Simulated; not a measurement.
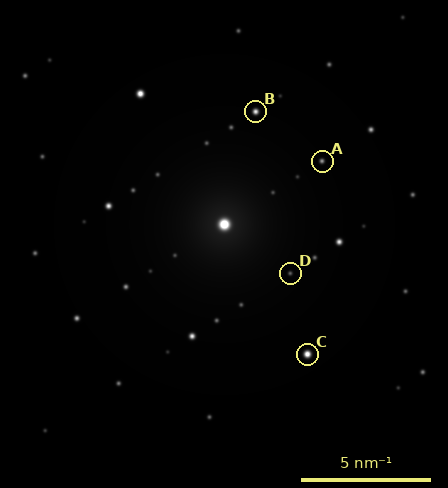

Computed electron diffraction pattern, 120 kV, single scattering only, B = 0.5 Å². The zone axis points towards the electron source and the pattern is seen from the source side.

Crystal: Ti₂S, space group Pnnm (No. 58), a = 11.362 Å, b = 14.028 Å, c = 3.323 Å. Structure: coordinates from a relaxation with DFT PBE, scalar-relativistic, plane waves, PAW.

Spot A is indexed -4 4 0 and spot B -3 3 1.

Give hkl for C, D.

C = (3/2)A − 2B = 0 0 -2 (d = 1.662 Å). D = A − B = -1 1 -1 (d = 3.110 Å).

Give [uvw].

The cross product of A and B is parallel to [110]; every spot obeys hu + kv + lw = 0.

Run time: the PBE cell relaxation behind this (36 atoms in its input) took 14 min of wall time on 8 threads of Arm Neoverse V2, with a peak memory of 8.6 GiB. The host was shared with other jobs. The program was a development build.
